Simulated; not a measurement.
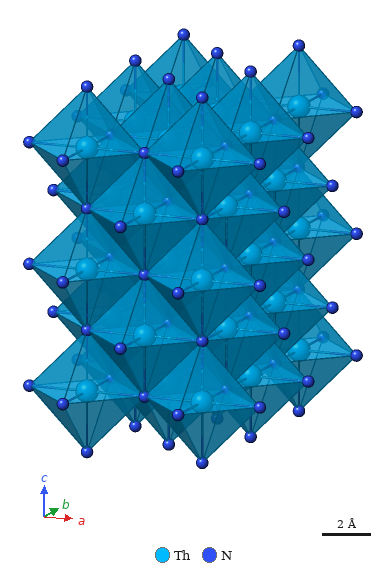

Crystalline ThN (set up in Fm-3m), before the relaxation. Style: polyhedral. Shown: the conventional cell (4 times the calculation's cell), repeated 1 × 2 × 2 with one cell outlined, slightly off an axis. Lengths and directions refer to the drawn axes.

Computed with DFT, PBE, all-electron LAPW, scalar-relativistic; changed: accuracy = "high".

Input file:
```yaml
crystal:
  lattice:
    - [0.0, 2.6058459866, 2.6058459866]
    - [2.6058459866, 0.0, 2.6058459866]
    - [2.6058459866, 2.6058459866, 0.0]
  atoms:
    - { symbol: Th, position: [0.0, 0.0, 0.0] }
    - { symbol: "N", position: [0.5, 0.5, 0.5] }
kpoints:
  mp_grid: { grid: [8, 8, 8] }
scf:
  occupations: { method: fermi_dirac, width: 0.02 }
hamiltonian:
  xc: pbe
  pseudopotentials: { kind: all_electron, lapw: { basis_error: 0.001 } }
output:
  forces: true
  stress: true
relax:
  f_tol: 0.005
  max_steps: 80
  cell: {}
accuracy: high
```

Run as
```bash
dft run input.yaml --threads 1 --pin off --max-ram 2048MiB --backend cpu --events-out ev --progress --plain --runs-dir out
```

> Predict the outcome.

The energy falls by 8.7 meV per cell of the calculation in 2 accepted moves (4 points after the start). All forces vanish by symmetry, so only the cell relaxes. The pressure goes from −3.65 to 0.02 GPa. The line search rejected the trial step at point 1 of the run. The SCF was repeated once at an unchanged geometry on a basis and grid sized afresh for the cell, which shifted the energy by less than 0.05 meV per cell of the calculation at most. No atom moves by more than 0.005 Å relative to the cell. The volume changes by −2.1 %, with a = b = c 5.212 → 5.174 Å (−0.7 %). Some distances before and after: Th1–N2 2.606 → 2.587 Å. The space group stays Fm-3m (No. 225).

The run behind this (2 atoms in its input) needed 11 s on one thread (processor not recorded). The program was a development build.
